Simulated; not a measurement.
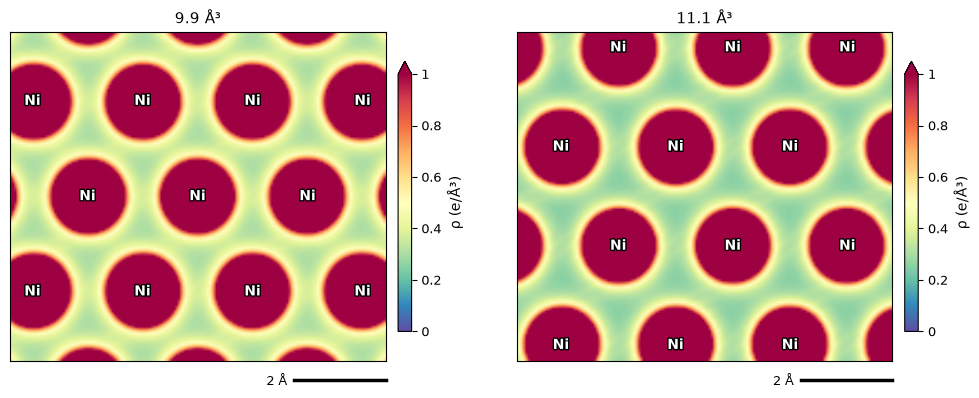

Ni. The valence electron density of cells scaled evenly to different volumes (given per atom above each panel), on the (100) plane of each (indices in the axes of the cell below), at one length scale and on one colour scale.

A structure from a database of computed crystals, not necessarily the ambient phase; spin-polarised.

Level of theory: Kohn-Sham DFT of a periodic cell, r2SCAN, built-in PAW.

Core electrons are frozen (PAW), and the valence fields are smoothed inside the atomic spheres.

The largest cell:

```
Ni
1.0
     0.00000    1.77165    1.77165
     1.77165    0.00000    1.77165
     1.77165    1.77165    0.00000
Ni
1
Direct
  0.00000 0.00000 0.00000
```

| volume (Å³/atom) | Ni–Ni contact in the plane (Å) | ρ at its midpoint (e/Å³) | pressure (GPa) | largest moment (μB) | 
| --- | --- | --- | --- | --- |
| 9.86 | 2.407 | 0.370 | 15.9 | 0.72 | 
| 10.28 | 2.441 | ? | ? | ? | 
| 11.12 | 2.505 | 0.308 | −10.5 | 0.84 | 

Estimate the missing row, and compare with the calculation.

Over the known rows ln ρ falls by 1.87 per Å of Ni–Ni distance (the line through the two), which gives 0.347 e/Å³ at 2.441 Å; the calculation gives 0.350 e/Å³. For the pressure, a straight line in volume between the neighbouring rows gives 7.1 GPa; the calculation gives 4.7, lower because pressure rises ever faster on compression. For the largest moment, a straight line in volume between the neighbouring rows gives 0.76 μB; the calculation gives 0.75.

Time and hardware: 3 timed runs behind this (r2SCAN single point) took 6 to 8.1 s of wall time each, on one thread of Intel Xeon at 2.3 GHz. Launch command: `dft run input.yaml --threads 1 --pin off --max-ram 3584MiB --backend cpu --events-out ev --progress --plain --runs-dir out`. The hosts were shared, so the times are rough. The program was a development build.
